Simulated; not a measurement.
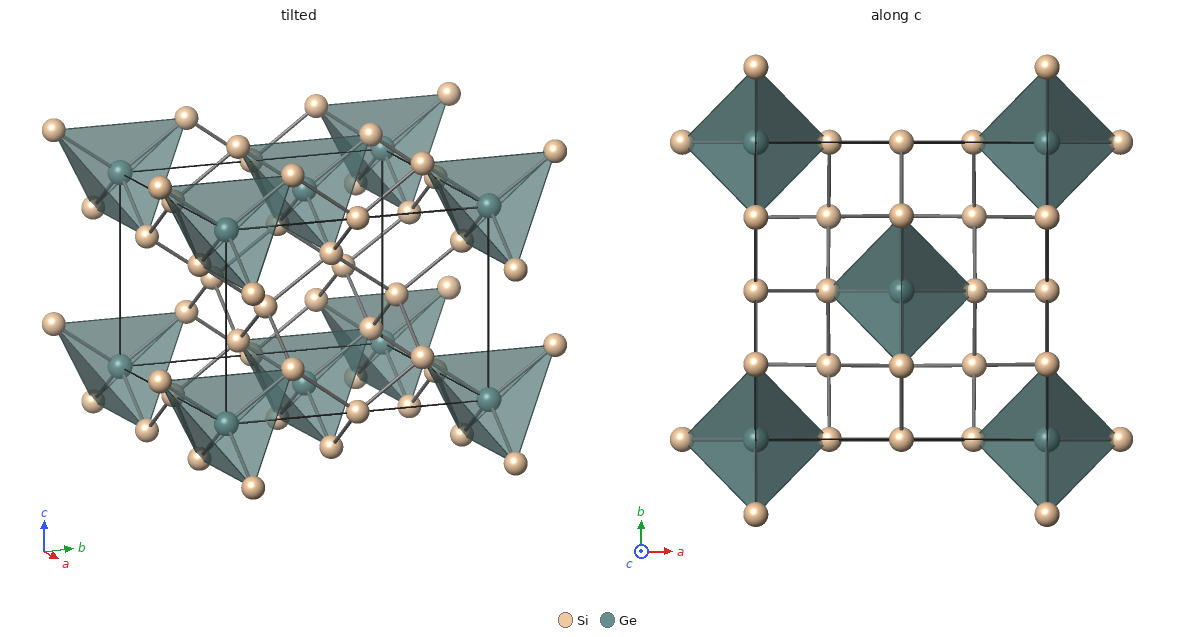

This polyhedral model is shown slightly off an axis and along the c axis. One conventional unit cell is framed, with atoms on its boundary repeated. Some neighbours outside the box are added.

Si7Ge, space group Cmm2 (No. 35), a = 7.64 Å, b = 7.80 Å, c = 5.46 Å, α = 90.00°, β = 90.00°, γ = 90.00°.

Theory: DFT PBEsol, scalar-relativistic, plane waves, PAW. Numerical settings: plane waves to 420 eV, k-points about 0.14 Å⁻¹ apart, Gaussian smearing of 0.01 eV, no spin polarisation.

**Is the electronic structure metallic or gapped?**

A semiconductor at this level, with a gap of 0.17 eV on the k-mesh (the true edges may lie between mesh points, so the gap can be somewhat smaller).

The cell started as a structure listed in the Materials Project. Later steps of the study changed the cell or its atoms. The atoms were relaxed in a fixed cell with DFT PBEsol, scalar-relativistic, plane waves, PAW.

Timing: the PBEsol relaxation behind this (8 atoms in its input) needed 2.3 min (wall time) on 2 threads of Arm Neoverse V2, with a peak memory of 0.88 GiB. The host was shared with other jobs. The program was a development build.
